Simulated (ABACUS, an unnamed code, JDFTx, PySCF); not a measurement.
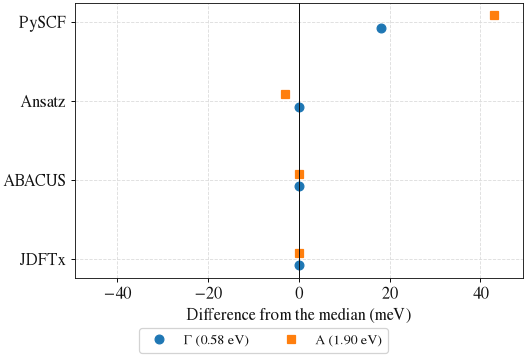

Lowest conduction level at each named k point, counted from the valence-band top at Γ, for wurtzite CdTe, space group P6_3mc (No. 186), 4 atoms in the cell; a = 4.633 Å, c = 7.602 Å (hexagonal axes). Four programs ran PBEsol (no spin polarisation, no spin-orbit coupling) on the same cell and 7×7×4 k mesh. The plot shows each result less the median of the plane-wave runs, which the legend gives.

### What spread should one expect between these programs?

The plane-wave programs (unnamed code, ABACUS and JDFTx) agree within 4 meV at these points; some share their pseudopotentials, which pulls the median their way. PySCF departs by up to +43 meV (at A).

```
program         kind  valence electrons  Γ (eV)  A (eV)
  JDFTx  plane waves                 72   0.585   1.904
 ABACUS  plane waves                 72   0.585   1.904
 unnamed  plane waves                 72   0.585   1.901
  PySCF  local basis                 36   0.603   1.947
```

Settings. PseudoDojo-SR-PBEsol-0.4.1-standard with smoothed tails, 1388 eV cutoff, Fermi-Dirac smearing of 0.05 eV (JDFTx 1.7.0 (patched build)). PseudoDojo NC SR 0.4.1 PBEsol standard, 1401 eV cutoff, Fermi-Dirac smearing of 0.05 eV (ABACUS). Unnamed-code PAW, 420 eV cutoff, Fermi-Dirac smearing of 0.05 eV (unnamed code). DZVP-MOLOPT-SR/GTH-PBE (potentials made for PBE), 7×7×4 k mesh in the self-consistent step, Fermi-Dirac smearing of 0.05 eV (PySCF).

Spin-orbit coupling is left out, which matters for Te. LDA, GGA and most meta-GGA functionals understate gaps. The usual form of CdTe is zincblende. The unnamed code: the PAW data sets were made with another functional. PySCF: the potentials were made for another functional. PySCF: the basis of atomic orbitals isn't converged, which shifts gaps and empty levels.

Wall times with 4 atoms in the input: PBEsol single point in the unnamed code, 9.9 s on one thread. Each time covers all that its run computed. The hosts were shared, so the times are rough. The unnamed code was a development build.
